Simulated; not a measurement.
## Mending a single-point calculation on WN₂

System: WN₂ (6 atoms in the cell).
Method of run A: DFT, gga, plane waves, PAW.

The structure derives from a Materials Project entry. Text and figures count atoms from 1; the logs count them from 0 in places.

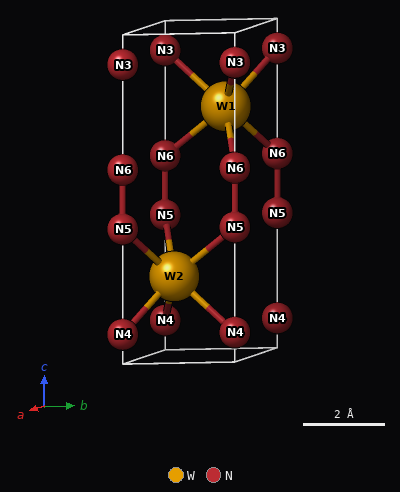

**Figure 1.** The input geometry (ball-and-stick view of the cell of the calculation, seen slightly off an axis; atoms are numbered from 1 in the order of the input). Near neighbours in the crystal (not all of them lie inside the picture): W has 6 N at 2.09 Å and 6 W at 2.81 Å; N has 1 N at 1.49 Å and 3 W at 2.09 Å.

**Input file, run A**
```yaml
crystal:
  lattice:
    - [2.8107855854, 0.0, 0.0]
    - [-1.4053927927, 2.4342117215, 0.0]
    - [0.0, 0.0, 8.2473362298]
  atoms:
    - { symbol: W, position: [0.3333333333, 0.6666666667, 0.75] }
    - { symbol: W, position: [0.6666666667, 0.3333333333, 0.25] }
    - { symbol: "N", position: [0.0, 0.0, 0.9098686533] }
    - { symbol: "N", position: [0.0, 0.0, 0.0901313467] }
    - { symbol: "N", position: [0.0, 0.0, 0.4098686533] }
    - { symbol: "N", position: [0.0, 0.0, 0.5901313467] }
basis:
  ecutwfc: 420
kpoints:
  mp_grid: { grid: [12, 12, 4] }
hamiltonian:
  xc: gga
scf:
  occupations: { method: gaussian, width: 0.05 }
  max_iter: 80
output:
  forces: true
  eigenvalues: true
  stress: true
```

Command:
```bash
dft run input.yaml --threads 1 --pin off --max-ram 2560MiB --backend cpu --events-out ev --progress --plain --runs-dir out
```

Hardware: 1 thread of Intel Xeon @ 2.90GHz (Ice Lake), 32 GiB of memory available, shared host.

**Output (run A)**
```
Error: YAML parse error: error: line 18 column 7: hamiltonian.xc: unknown variant `gga`, expected one of `lda`, `lda-pw`, `pw92`, `pbe`, `pbesol`, `rpbe`, `revpbe`, `blyp`, `pbe0`, `revpbe0`, `b3lyp`, `b3lyp5`, `hse06`, `wpbeh`, `hiss`, `lc_wpbe`, `cam_b3lyp`, `hf`, `r2scan`, `r2scanh`, `r2scan0`, `r2scan50`
  --> <input>:18:7
   |
16 |   mp_grid: { grid: [12, 12, 4] }
17 | hamiltonian:
18 |   xc: gga
   |       ^ hamiltonian.xc: unknown variant `gga`, expected one of `lda`, `lda-pw`, `pw92`, `pbe`, `pbesol`, `rpbe`, `revpbe`, `blyp`, `pbe0`, `revpbe0`, `b3lyp`, `b3lyp5`, `hse06`, `wpbeh`, `hiss`, `lc_wpbe`, `cam_b3lyp`, `hf`, `r2scan`, `r2scanh`, `r2scan0`, `r2scan50`
19 | scf:
20 |   occupations: { method: gaussian, width: 0.05 }
   |
```

### Diagnose this run and give a change of the input that cures it.

This input holds a deliberate fault: an unknown functional (`hamiltonian.xc`). The program refused the input: “YAML parse error: error: line 18 column 7: hamiltonian.xc: unknown variant `gga`, expected one of `lda`, `lda-pw`, `pw92`, `pbe`, `pbesol`, `rpbe`, `revpbe`, `blyp`, `pbe0`, `revpbe0`, `b3lyp`, `b3lyp5`, `hse06`, `wpbeh`, `hiss`, `lc_wpbe`, `cam_b3lyp`, `hf`, `r2scan`, `r2scanh`, `r2scan0`, `r2scan50` --> …”

A run of the same system that converges differs from this input as follows (lines with − go, lines with + come):
```diff
-  xc: gga
+  xc: pbesol
-  max_iter: 80
```

**Output, shortened to warnings, some set-up lines, iterations and results (run B)**
```
Basis set: ecut = 420 eV, 1131 PW (Γ), exchange–correlation on 40×40×120 points (8 copies of the dense FFT grid, shifted against one another)
Symmetry: 24 space group operations
k-points: 57 of 576
Initial density: superposition of atomic densities (neutral atoms: chi_scale 0, normalization atom), corrected by the library's trained network
[...]
SCF iter   1: F=—  HF=-22029.226455 eV  |F-HF|=—  |Δ(HF+E_count)|=         —  Δρ=2.78e-2  dr2=5.57e-1  ethr=1.77e-3  ⟨swp⟩=6.1  Hψ=7534  notcnv=0
SCF iter   2: F=—  HF=-22029.127713 eV  |F-HF|=—  |Δ(HF+E_count)|=   9.87e-2  Δρ=6.09e-3  dr2=1.67e-2  ethr=1.16e-3  ⟨swp⟩=2.0  Hψ=2402  notcnv=0  defer=100
SCF iter   3: F=—  HF=-22029.126028 eV  |F-HF|=—  |Δ(HF+E_count)|=   1.68e-3  Δρ=1.66e-3  dr2=5.40e-4  ethr=3.48e-5  ⟨swp⟩=2.0  Hψ=2214  notcnv=0  defer=43
SCF iter   4: F=—  HF=-22029.126182 eV  |F-HF|=—  |Δ(HF+E_count)|=   1.54e-4  Δρ=1.38e-4  dr2=3.89e-6  ethr=1.13e-6  ⟨swp⟩=2.3  Hψ=2726  notcnv=0  defer=43
SCF iter   5: F=—  HF=-22029.126164 eV  |F-HF|=—  |Δ(HF+E_count)|=   1.81e-5  Δρ=3.67e-5  dr2=2.14e-7  ethr=8.10e-9  ⟨swp⟩=2.0  Hψ=2790  notcnv=0  defer=43
SCF iter   6: F=-22029.126164 eV  HF=-22029.126164 eV  |F-HF|=2.94e-9  |Δ(HF+E_count)|=   1.18e-7  Δρ=7.45e-6  dr2=1.38e-8  ethr=2.08e-10  ⟨swp⟩=9.4  Hψ=7711  notcnv=0
SCF 1 converged in 6 iterations: F = -22029.126164 eV  dr2 = 1.38e-8
SCF converged after 6 iterations
Free energy (F): -22029.126164 eV
Harris-Foulkes:  -22029.126164 eV  (|F-HF|=2.94e-9)
Internal energy: -22029.126164 eV  (E = F + TS)
E sigma→0 (E₀):  -22029.126164 eV
Fermi energy:    17.754100 eV
--- Per-component energies (eV) ---
  E_band       = -164.313347
  E_kinetic    = 1427.137947
  E_local      = -2111.981638  (includes V_loc(G=0)·N_el)
  E_nonlocal   = 185.078595
  E_hartree    = 723.488775
  E_xc         = -768.793498
  E_vxc        = -781.602683  (∫ρ·V_xc dr)
  E_paw        = -17361.052021  (= ΣΔE_a)
  E_vpaw       = -329.925523  (= ΣTr[D̂ρ^β])
  E_aug_tail   = 0.000310  (compensation charges beyond the density's cutoff)
  E_ewald      = -4123.560614
  E_core_change = 0.555980  (= ΣΔE_core)
  E_smearing   = -0.000000  (= −TS)
  E_closure    = -0.000000  (closes the sum)
  Σ components = -22029.126164   (vs F -22029.126164, Δ=0.00e0)
--- Forces (eV/Å), atoms counted from 1 ---
  atom   1  W      0.00000000     0.00000000     0.00000000
  atom   2  W      0.00000000    -0.00000000     0.00000000
  atom   3  N     -0.00000000     0.00000000     0.95368694
  atom   4  N      0.00000000    -0.00000000    -0.95368694
  atom   5  N      0.00000000    -0.00000000     0.95368694
  atom   6  N     -0.00000000     0.00000000    -0.95368694
  max |Σ_I F_I| component: 1.11e-16 eV/Å
--- Stress (GPa, compression-positive) ---
       16.663819      -0.000000       0.000000
       -0.000000      16.663819       0.000000
        0.000000       0.000000     -50.895341
  P = ⅓ Tr σ = -5.8559 GPa (-58.559 kbar)
```

**The two runs side by side**

```tsv
quantity	run A	run B
outcome	refused	converged
free energy per atom (eV)	–	−3671.5210
gap on the mesh (eV)	–	0.49
pressure (GPa)	–	−5.86
volume per atom (Å³)	–	9.40
largest force (eV/Å)	–	0.954
SCF iterations	–	6
irreducible k-points	–	57
plane waves at Γ	–	1131
```

Notes on run B: Spin–orbit coupling is left out, which matters for W.
